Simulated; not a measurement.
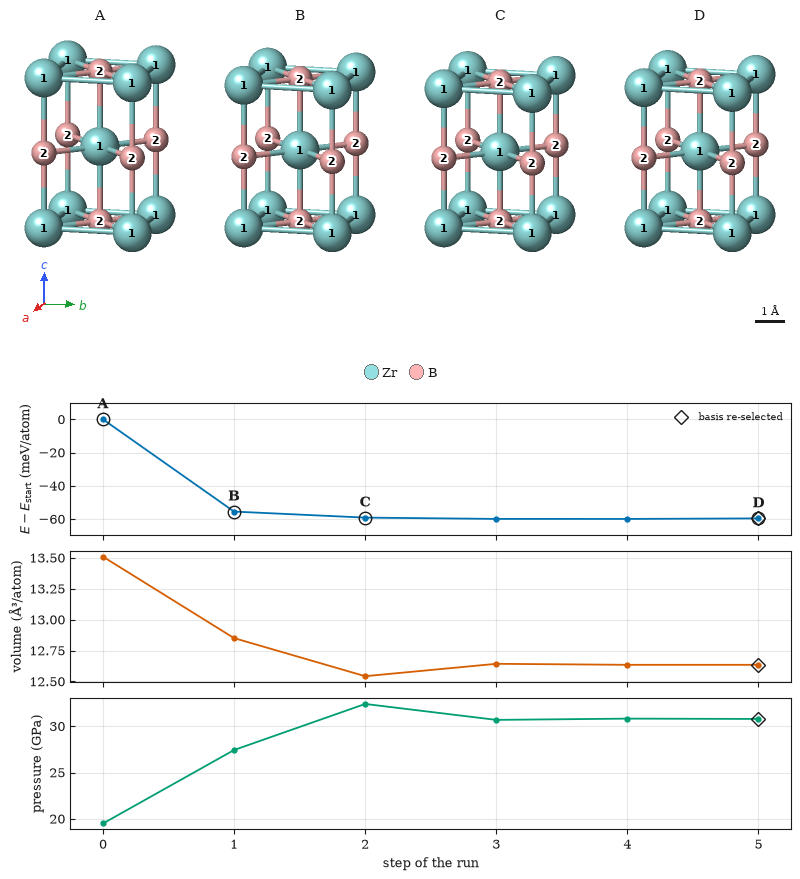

Frames of a relaxation of crystalline ZrB (set up in I4/mmm), marked on the history of the run. Style: ball-and-stick. Shown: the conventional cell (2 times the calculation's cell), slightly off an axis. Lengths and directions refer to the drawn axes.

Case: film's bulk on the substrate's plane, third vector and atoms relaxed.

The calculation used an electronic-structure code, DFT PBEsol, scalar-relativistic, plane waves, PAW.

Input file:
```yaml
crystal:
  lattice:
    - [3.1830776025, 0.0, 0.0]
    - [0.0, 3.1830776025, 0.0]
    - [1.5915388012, 1.5915388012, 2.6666654853]
  atoms:
    - { symbol: Zr, position: [0.0, 0.0, 0.0] }
    - { symbol: B, position: [0.5, 0.5, 0.0] }
basis:
  ecutwfc: 420
kpoints:
  mp_grid: { grid: [11, 11, 13] }
hamiltonian:
  xc: pbesol
scf:
  occupations: { method: gaussian, width: 0.1 }
output:
  forces: true
  stress: true
  eigenvalues: true
relax:
  adjacent_minimum: "off"
  f_tol: 0.01
  max_steps: 50
  cell: { fix: [a, b, gamma], stress_tol: 0.1 }
```

Launched with:
```bash
dft run input.yaml --threads 2 --pin off --max-ram 5120MiB --backend cpu --events-out ev --progress --plain --runs-dir out
```

What happens along the run?

Answer. No atom moves by more than 0.005 Å relative to the cell. The drawn cell changes as follows: a = b unchanged at 3.183 Å, c 5.333 → 4.988 Å (−6.5 %); the volume changes by −6.5 %. Near-neighbour distances that change, for instance: Zr1–B2 2.667 → 2.494 Å, Zr1–Zr1 3.490 → 3.360 Å. The space group stays I4/mmm (No. 139). Over 4 accepted moves (5 points after the start) the energy falls by 59.6 meV per atom. All forces vanish by symmetry, so only the cell relaxes. The pressure goes from 19.49 to 30.79 GPa. The SCF was repeated once at an unchanged geometry on a basis and grid sized afresh for the cell, which shifted the energy by 0.3 meV per atom at most. The run took 19 s on 2 threads of Arm Neoverse V2 (shared host), peak memory 0.45 GiB. Energy changes below include the shifts from bases selected anew. From step 0 to 1: volume −4.9 %, energy −55.5 meV per atom. From step 1 to 2: volume −2.4 %, energy −3.6 meV per atom. From step 2 to 5: volume +0.7 %, energy −0.5 meV per atom.

```csv
step,"E − E(0), meV/atom","pressure, GPa","volume, Å³/atom",note
0,0.00,19.49,13.509,
1,-55.50,27.43,12.851,
2,-59.13,32.41,12.543,
3,-59.90,30.69,12.643,
4,-59.92,30.83,12.635,
5,-59.60,30.79,12.635,"same geometry, new basis"
```
